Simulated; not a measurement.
Al₃Cu₂: several calculations on one system

**1. Relaxation**

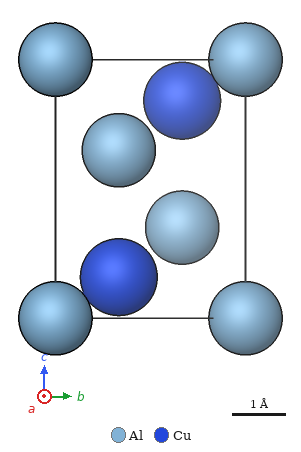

This is the input geometry for a relaxation of solid Al3Cu2 (set up in P-3m1). Style: spheres-only. Shown: the cell of the calculation, along the a axis.

Case: biaxial strain in the a-b plane of +2.0 %; c and atoms relaxed.

These are results of DFT r2SCAN, scalar-relativistic, plane waves, PAW, not measurements.

Input file:
```yaml
crystal:
  lattice:
    - [4.1838480167, 0.0, 0.0]
    - [-2.0919240084, 3.623318668, 0.0]
    - [0.0, 0.0, 4.9299830596]
  atoms:
    - { symbol: Al, position: [0.0, 0.0, 0.0] }
    - { symbol: Al, position: [0.3333333333, 0.6666666667, 0.3504431882] }
    - { symbol: Al, position: [0.6666666667, 0.3333333333, 0.6495568118] }
    - { symbol: Cu, position: [0.3333333333, 0.6666666667, 0.8411073032] }
    - { symbol: Cu, position: [0.6666666667, 0.3333333333, 0.1588926968] }
basis:
  ecutwfc: 500
kpoints:
  mp_grid: { grid: [12, 12, 8] }
hamiltonian:
  xc: r2scan
scf:
  occupations: { method: gaussian, width: 0.1 }
output:
  forces: true
  stress: true
  eigenvalues: true
relax:
  adjacent_minimum: "off"
  f_tol: 0.008
  max_steps: 40
  cell: { stress_tol: 0.015, fix: [a, b, gamma] }
```

Launched with:
```bash
dft run input.yaml --threads 1 --pin off --max-ram 2560MiB --backend cpu --events-out ev --progress --plain --runs-dir out
```

Predict the outcome.

The largest moves relative to the cell, 0.006 Å, are those of Cu4 and Cu5. Cu4 goes along +c. Largest moves by element: Cu 0.006 Å, Al 0.002 Å. Cell: a = b unchanged at 4.184 Å, c 4.930 → 4.956 Å (+0.5 %). Volume +0.5 %. Among the contacts that change: Al2–Cu4 2.419 → 2.435 Å, Al2–Cu4 (another image) 2.511 → 2.520 Å, Al2–Cu5 2.594 → 2.599 Å. The space group stays P-3m1 (No. 164). The energy falls by 0.5 meV per atom in 2 accepted moves (3 points after the start). Largest force component: 0.067 eV/Å at the start, 0.0044 eV/Å at the end. Pressure: −2.77 GPa at the start and −3.38 GPa at the end. The SCF was repeated once at an unchanged geometry on a basis and grid sized afresh for the cell, which shifted the energy by less than 0.05 meV per atom at most.

**2. Relaxation**

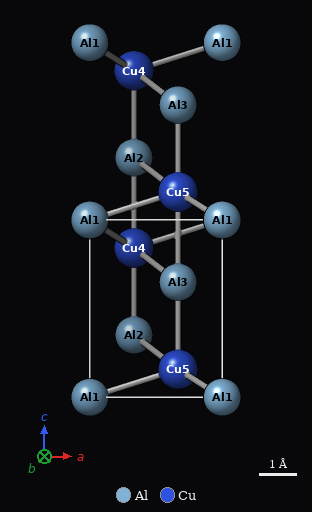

Solid Al$_{3}$Cu$_{2}$ (set up in P-3m1), before the relaxation. Style: ball-and-stick. Shown: the cell of the calculation, repeated 1 × 1 × 2 with one cell outlined, along the b axis.

Case: biaxial strain in the a-b plane of +3.0 %; c and atoms relaxed.

Computed with DFT r2SCAN, scalar-relativistic, plane waves, PAW.

Input file:
```yaml
crystal:
  lattice:
    - [4.2248661345, 0.0, 0.0]
    - [-2.1124330673, 3.6588414001, 0.0]
    - [0.0, 0.0, 4.9000438912]
  atoms:
    - { symbol: Al, position: [0.0, 0.0, 0.0] }
    - { symbol: Al, position: [0.3333333333, 0.6666666667, 0.3509127357] }
    - { symbol: Al, position: [0.6666666667, 0.3333333333, 0.6490872643] }
    - { symbol: Cu, position: [0.3333333333, 0.6666666667, 0.8423604008] }
    - { symbol: Cu, position: [0.6666666667, 0.3333333333, 0.1576395992] }
basis:
  ecutwfc: 500
kpoints:
  mp_grid: { grid: [12, 12, 8] }
hamiltonian:
  xc: r2scan
scf:
  occupations: { method: gaussian, width: 0.1 }
output:
  forces: true
  stress: true
  eigenvalues: true
relax:
  adjacent_minimum: "off"
  f_tol: 0.008
  max_steps: 40
  cell: { stress_tol: 0.015, fix: [a, b, gamma] }
```

Command:
```bash
dft run input.yaml --threads 1 --pin off --max-ram 2560MiB --backend cpu --events-out ev --progress --plain --runs-dir out
```

**Where does the relaxation end?**

The largest moves relative to the cell, 0.007 Å, are those of Cu4 and Cu5. Cu4 goes along +c. Largest moves by element: Cu 0.007 Å, Al 0.002 Å. The drawn cell changes as follows: a = b unchanged at 4.225 Å, c 4.900 → 4.938 Å (+0.8 %); the volume changes by +0.8 %. Near-neighbour distances that change, for instance: Al2–Cu4 2.408 → 2.432 Å, Al2–Cu4 (another image) 2.492 → 2.507 Å, Al2–Cu5 2.617 → 2.623 Å. The space group stays P-3m1 (No. 164). The energy falls by 0.9 meV per atom in 3 accepted moves (4 points after the start). The largest force component goes from 0.079 to 0.00029 eV/Å. The pressure goes from −3.83 to −4.74 GPa. At 1 point the geometry stayed and the basis and grid were re-selected for the new cell (energy shift of less than 0.05 meV per atom at most each time). Cost: 4.1 min on 1 thread of Intel(R) Xeon(R) Processor @ 2.70GHz, with other jobs on the host, peak memory 0.77 GiB.

History of the run:

| step | E − E(0), meV/atom | largest force component, eV/Å | pressure, GPa | volume, Å³/atom | note |
| --- | --- | --- | --- | --- | --- |
| 0 | 0.00 | 0.0793 | -3.83 | 15.149 |  |
| 1 | -0.80 | 0.0374 | -4.43 | 15.226 |  |
| 2 | -0.92 | 0.0055 | -4.72 | 15.266 |  |
| 3 | -0.92 | 0.0003 | -4.74 | 15.267 |  |
| 4 | -0.94 | 0.0003 | -4.74 | 15.267 | same geometry, new basis |

**3. A change**

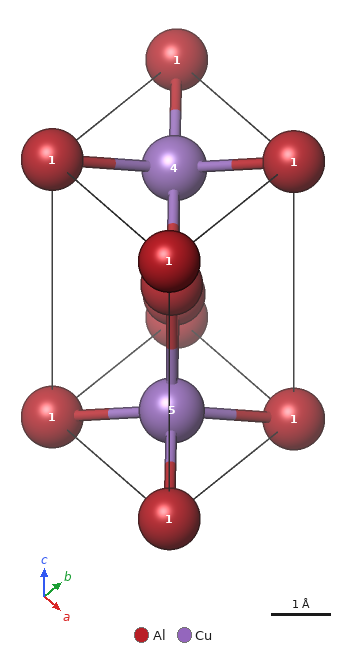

The starting point is a crystal of Al3Cu2 (set up in P-3m1). Style: ball-and-stick. Shown: the cell of the calculation, from a free direction.

Method: DFT r2SCAN, scalar-relativistic, plane waves, PAW. (plane-wave cutoff 500 eV; k-point mesh 12 × 12 × 8; occupations gaussian; smearing width 0.1 eV; no spin polarisation)

The variant: Biaxial strain in the a–b plane, −2.0 %, is applied. The c axis and the atoms are relaxed.

Input file:
```yaml
crystal:
  lattice:
    - [4.0197755455, 0.0, 0.0]
    - [-2.0098877727, 3.4812277399, 0.0]
    - [0.0, 0.0, 5.0497397331]
  atoms:
    - { symbol: Al, position: [0.0, 0.0, 0.0] }
    - { symbol: Al, position: [0.3333333333, 0.6666666667, 0.350049397] }
    - { symbol: Al, position: [0.6666666667, 0.3333333333, 0.649950603] }
    - { symbol: Cu, position: [0.3333333333, 0.6666666667, 0.8393660499] }
    - { symbol: Cu, position: [0.6666666667, 0.3333333333, 0.1606339501] }
basis:
  ecutwfc: 500
kpoints:
  mp_grid: { grid: [12, 12, 8] }
hamiltonian:
  xc: r2scan
scf:
  occupations: { method: gaussian, width: 0.1 }
output:
  forces: true
  stress: true
  eigenvalues: true
relax:
  adjacent_minimum: "off"
  f_tol: 0.008
  max_steps: 40
  cell: { stress_tol: 0.015, fix: [a, b, gamma] }
```

Command:
```bash
dft run input.yaml --threads 1 --pin off --max-ram 2560MiB --backend cpu --events-out ev --progress --plain --runs-dir out
```

**What is the effect?**

Cell: a = b 4.102 → 4.020 Å (−2.0 %), c 4.990 → 5.030 Å (+0.8 %). Volume −3.2 %. The largest moves relative to the cell, 0.010 Å, are those of Cu4 and Cu5. Cu5 goes along +c. Largest moves by element: Cu 0.010 Å, Al 0.001 Å. Some distances before and after: Al–Cu 2.550 → 2.506 to 2.574 Å, Al–Cu 2.499 → 2.459 Å, Al–Al 2.801 → 2.769 Å, Al–Cu 2.445 → 2.456 Å. The space group stays P-3m1 (No. 164). It costs 11.1 meV per atom. Pressure: 0.0 GPa before, 4.2 GPa after. The principal stresses (compression positive) are 0.0 GPa along c and 6.3 GPa across it.

Drawn alike, the variant:

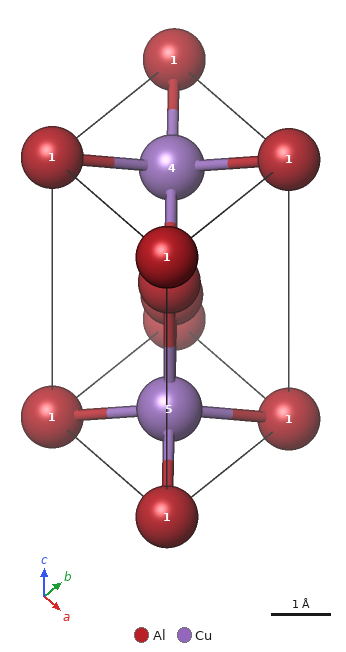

**4. Series**

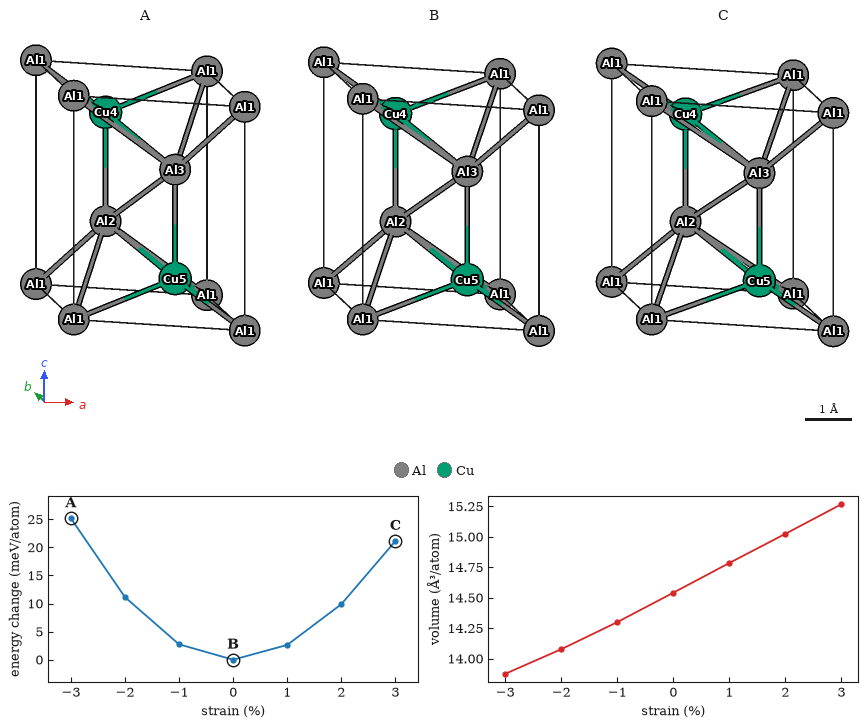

Members of a series of calculations on solid Al3Cu2 (set up in P-3m1), marked on the first curve. The picture is a ball-and-stick view of the cell of the calculation, seen slightly off an axis.

Computed with DFT r2SCAN, scalar-relativistic, plane waves, PAW. (plane-wave cutoff 500 eV; k-point mesh 12 × 12 × 8; occupations gaussian; smearing width 0.1 eV; no spin polarisation)

Question: Which kind of strain is it, and how does the structure respond?

Answer: Biaxial strain in the a–b plane, c and atoms relaxed. A (strain −3.0 %): energy change 25.2 meV/atom, volume 13.88 Å³ per atom. B (strain 0.0 %): energy change 0.0 meV/atom, volume 14.54 Å³ per atom. C (strain 3.0 %): energy change 21.1 meV/atom, volume 15.27 Å³ per atom. The rest compares A with C. The volume changes by +10.0 %, with a = b 3.979 → 4.225 Å (+6.2 %), c 5.061 → 4.938 Å (−2.4 %). Some distances before and after: Al–Cu 2.484 → 2.623 Å, Al–Cu 2.441 → 2.558 Å, Al–Al 2.900 → 2.994 Å.
